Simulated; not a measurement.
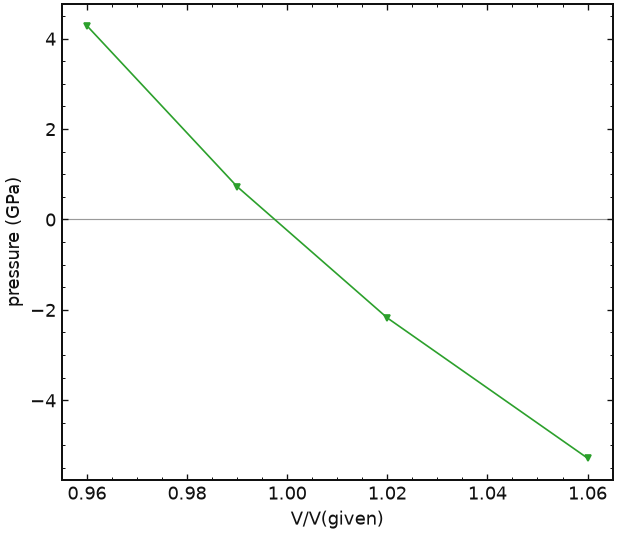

The plot gives the computed pressure against V/V(given) for InAg₃, space group Pm-3m (No. 221).

The given structure:
```
CELL_PARAMETERS angstrom
4.14400 0.00000 0.00000
0.00000 4.14400 0.00000
0.00000 0.00000 4.14400
ATOMIC_POSITIONS crystal
In 0.00000 0.00000 0.00000
Ag 0.00000 0.50000 0.50000
Ag 0.50000 0.00000 0.50000
Ag 0.50000 0.50000 0.00000
```

Method: periodic Kohn-Sham DFT of a crystal at fixed atoms, scaled to the stated factor times the given cell; pressure positive in compression. Level: PBEsol.

- method: all-electron PAW
- relativity: scalar
- k mesh: 9×9×9
- occupations: Fermi–Dirac
- smearing width: 0.05 eV
- nucleus: Gaussian

V(given) is 17.79 Å³/atom.

From this curve and the settings, what does the calculation give for the largest field gradient Vzz at the same points?

The largest field gradient Vzz rises from −4.098 1e21 V/m² at V/V(given) 0.96 to −3.298 1e21 V/m² at 1.06.

| V/V(given) | largest field gradient Vzz (1e21 V/m²) |
| --- | --- |
| 0.96 | −4.098 |
| 0.99 | −3.818 |
| 1.02 | −3.566 |
| 1.06 | −3.298 |

Keep in mind: field gradient without spin-orbit coupling on heavy atoms; no gap: field gradients move with the k mesh.

Cost: 4 timed runs behind this (inputs of 4 atoms) needed 13 to 15 s of wall time each, on one thread of Arm Neoverse V1. Launch command: `dft run input.yaml --threads 1 --pin off --max-ram 4096MiB --backend cpu --events-out ev --progress --plain --runs-dir out`. The hosts were shared, so the times are rough. The program was a development build.
